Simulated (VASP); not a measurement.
## W: one change and its effect

System: W (Im-3m, 1 atom in the cell).
Method of the first run: Kohn-Sham DFT of a periodic cell, PBE, VASP PAW PBE potentials, recommended, no spin polarisation (VASP 6.6.1).

The structure derives from an entry of the Crystallography Open Database. 

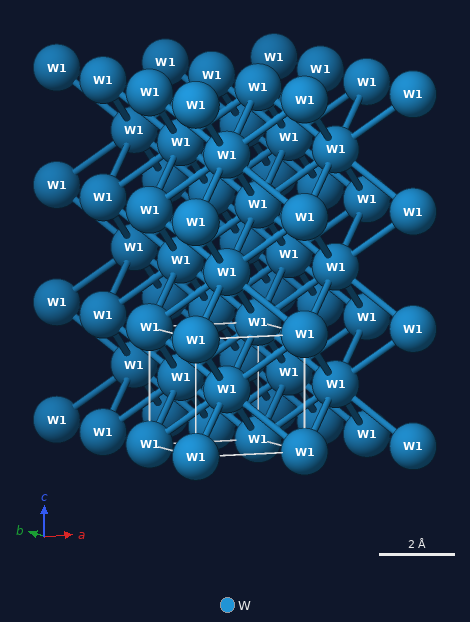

Fig. 1: The input geometry (ball-and-stick view of the cell 2 times as large as that of the calculation, set on its symmetry axes, repeated 2 × 3 × 3, seen slightly off an axis; atoms are numbered from 1 in the order of the input). Near neighbours in the crystal (not all of them lie inside the picture): W has 8 W at 2.74 Å.

INCAR, the first run:
```
SYSTEM = W
  ALGO = Normal
  EDIFF = 1E-7
  ENCUT = 650
  GGA = PE
  ISIF = 2
  ISMEAR = 0
  LASPH = .TRUE.
  LCHARG = .FALSE.
  LREAL = .FALSE.
  LWAVE = .FALSE.
  NBANDS = 71
  NELM = 120
  PREC = Accurate
  SIGMA = 0.05
```

KPOINTS, the first run:
```
k-points
0
G
  18 18 18
  0 0 0
```

POSCAR, the first run:
```
W
1.0
   -1.5823450000      1.5823450000      1.5823450000
    1.5823450000     -1.5823450000      1.5823450000
    1.5823450000      1.5823450000     -1.5823450000
W
1
Direct
    0.0000000000      0.0000000000      0.0000000000
```

Launched with:
```bash
cat potpaw_PBE.64/W_sv/POTCAR > POTCAR
mpirun -np 1 vasp_std > vasp.out
```

Hardware: 1 thread of Intel Xeon (Granite Rapids), 64 GiB of memory available, shared host.

OSZICAR and lines of OUTCAR (the first run):
```
N       E                     dE             d eps       ncg     rms          rms(c)
DAV:   1     0.123797383662E+03    0.12380E+03   -0.34916E+03 27770   0.261E+02
DAV:   2    -0.709586218048E+01   -0.13089E+03   -0.12003E+03 31349   0.107E+02
DAV:   3    -0.135517147063E+02   -0.64559E+01   -0.63593E+01 33078   0.227E+01
DAV:   4    -0.135604949044E+02   -0.87802E-02   -0.87790E-02 31838   0.743E-01
DAV:   5    -0.135604955680E+02   -0.66363E-06   -0.66423E-06 31655   0.695E-03    0.209E+01
DAV:   6    -0.130733862091E+02    0.48711E+00   -0.22369E-02 30548   0.157E+00    0.842E+00
DAV:   7    -0.129479754374E+02    0.12541E+00   -0.16232E-02 30652   0.108E+00    0.621E-01
DAV:   8    -0.129439622621E+02    0.40132E-02   -0.13026E-03 32979   0.155E-01    0.709E-02
DAV:   9    -0.129439574750E+02    0.47871E-05   -0.34549E-05 31898   0.197E-02    0.484E-02
DAV:  10    -0.129439480026E+02    0.94724E-05   -0.11709E-06 32924   0.109E-02    0.126E-03
DAV:  11    -0.129439484296E+02   -0.42696E-06   -0.15338E-07 31526   0.134E-03    0.444E-04
DAV:  12    -0.129439482541E+02    0.17545E-06   -0.30587E-09 19297   0.176E-04    0.177E-04
DAV:  13    -0.129439482262E+02    0.27957E-07   -0.46779E-11 17890   0.486E-05
   1 F= -.12943948E+02 E0= -.12943470E+02  d E =-.956851E-03
[... from OUTCAR:]
  free energy    TOTEN  =       -12.94394823 eV
  energy without entropy =      -12.94299138  energy(sigma->0) =      -12.94346980
 E-fermi :  11.4419     XC(G=0): -13.6415     alpha+bet :-18.2278
  free  energy   TOTEN  =       -12.9439482262 eV
  energy  without entropy=      -12.9429913752  energy(sigma->0) =      -12.94346980
```

The second run used a changed input.

The two runs side by side:

```tsv
quantity	the first run	the second run
outcome	converged	converged
free energy per atom (eV)	−12.9439	−12.9437
energy per atom, smearing taken to zero (eV)	−12.9435	−12.9433
gap on the mesh (eV)	0.00	0.00
pressure (GPa)	6.27	6.16
largest force (eV/Å)	0.000	0.000
SCF iterations	13	12
irreducible k-points	195	195
plane waves at Γ	610	321
```

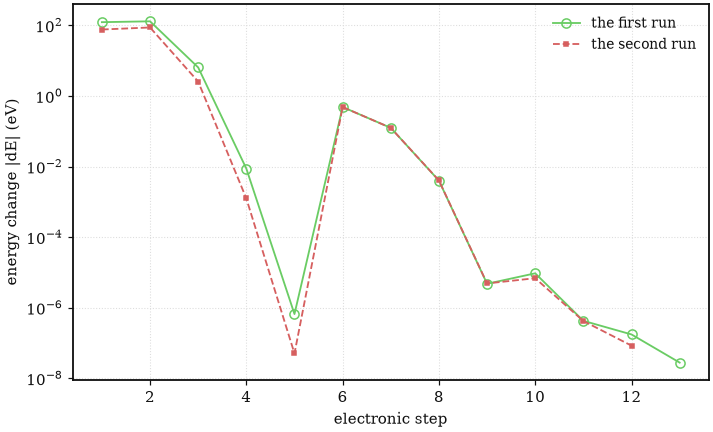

Fig. 2: Convergence of the two runs: energy change |dE| against the electronic step. The first run takes 13 steps in all, and the second run takes 12.

Which change of the input explains these differences?

The change (lines with − go, lines with + come):
```diff
-  ENCUT = 650
+  ENCUT = 400
```

The free energy of the second run is 0.21 meV per atom higher, which measures how much it depends on this numerical setting. More plane waves can only lower the energy of a fixed Hamiltonian, so the higher cutoff gives the lower value. The SCF takes 12 iterations against 13. The plane waves at Γ go from 610.0 to 321.0. On the same kind of shared host the second run took about 0.66 times as long.

OSZICAR and lines of OUTCAR (the second run):
```
N       E                     dE             d eps       ncg     rms          rms(c)
DAV:   1     0.766602534246E+02    0.76660E+02   -0.20622E+03 28221   0.189E+02
DAV:   2    -0.109925523094E+02   -0.87653E+02   -0.81666E+02 31159   0.747E+01
DAV:   3    -0.135582462549E+02   -0.25657E+01   -0.25441E+01 32417   0.129E+01
DAV:   4    -0.135594982981E+02   -0.12520E-02   -0.12520E-02 31785   0.263E-01
DAV:   5    -0.135594983487E+02   -0.50672E-07   -0.49746E-07 31800   0.176E-03    0.209E+01
DAV:   6    -0.130730260935E+02    0.48647E+00   -0.22551E-02 30306   0.156E+00    0.841E+00
DAV:   7    -0.129478147713E+02    0.12521E+00   -0.15325E-02 30919   0.107E+00    0.614E-01
DAV:   8    -0.129437540682E+02    0.40607E-02   -0.11031E-03 32489   0.145E-01    0.735E-02
DAV:   9    -0.129437491766E+02    0.48916E-05   -0.27177E-05 31748   0.176E-02    0.485E-02
DAV:  10    -0.129437422889E+02    0.68877E-05   -0.10368E-06 32519   0.103E-02    0.101E-03
DAV:  11    -0.129437427106E+02   -0.42162E-06   -0.10179E-07 31449   0.103E-03    0.436E-04
DAV:  12    -0.129437426262E+02    0.84394E-07   -0.19727E-09 18974   0.139E-04
   1 F= -.12943743E+02 E0= -.12943264E+02  d E =-.956958E-03
[... from OUTCAR:]
  free energy    TOTEN  =       -12.94374263 eV
  energy without entropy =      -12.94278567  energy(sigma->0) =      -12.94326415
 E-fermi :  11.4423     XC(G=0): -13.6420     alpha+bet :-18.2278
  free  energy   TOTEN  =       -12.9437426262 eV
  energy  without entropy=      -12.9427856683  energy(sigma->0) =      -12.94326415
```

For both runs: Spin–orbit coupling is left out, which matters for W. For the first run: The cell is under a pressure of 6.3 GPa at this level, so it is not at its volume of zero pressure. For the second run: The settings depart from the standard set-up of this series, which can bear on the numbers.

Time and hardware: of two timed runs behind this (PBE single point), the shorter took 49 s of wall time and the longer 74 s, on one MPI rank of Intel Xeon 6975P-C (Granite Rapids). The machines were shared with other jobs.
